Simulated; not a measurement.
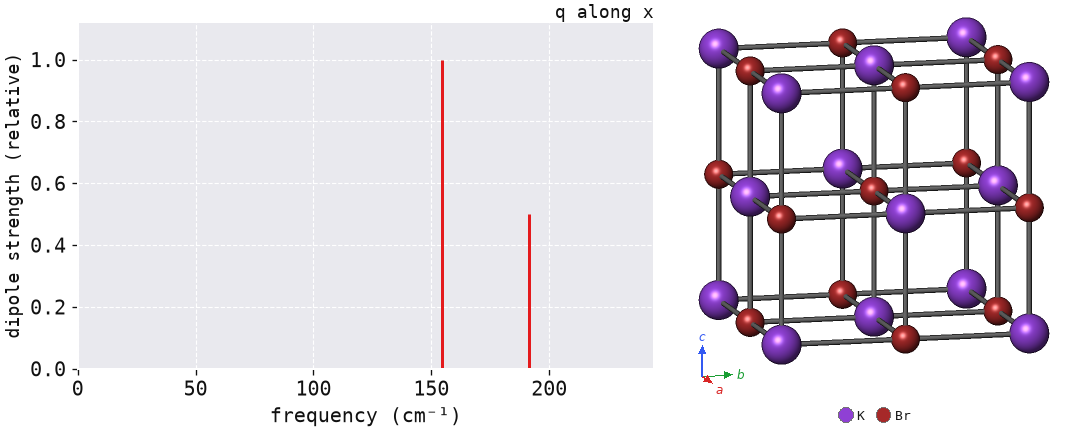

The figure shows the polar optical modes, transverse and longitudinal, approaching the zone centre along x for KBr, space group Fm-3m (No. 225). The spectrum is scaled to its strongest line. The conventional cell is drawn beside the plot.

Starting cell:
```xyz
2
Lattice="0.0000 3.1014 3.1014 3.1014 0.0000 3.1014 3.1014 3.1014 0.0000" Properties=species:S:1:pos:R:3 pbc="T T T"
K     0.0000    0.0000    0.0000
Br    3.1014    3.1014    3.1014
```

Method: optical phonons of an insulator on the approach to the zone centre along x, y and z with the field of polar modes, imaginary frequencies are negative; plane waves with PAW datasets. Level: LDA, no spin polarisation.

- wave cutoff: 420 eV
- k mesh: 6×6×6
- occupations: fixed
- pressure: 2 GPa

Which of the stronger lines are transverse and which longitudinal?

The transverse (TO, twofold) lines lie at 154.4 and the longitudinal (LO) ones at 191.4 cm⁻¹, the same along x, y and z by the cubic symmetry.

Cost: the LDA phonon run behind this took 34 s of wall time on one thread (processor not recorded). The command was `dft run input.yaml --threads 1 --pin off --max-ram 1228MiB --backend cpu --events-out ev --progress --plain --runs-dir out`. The program was a development build.
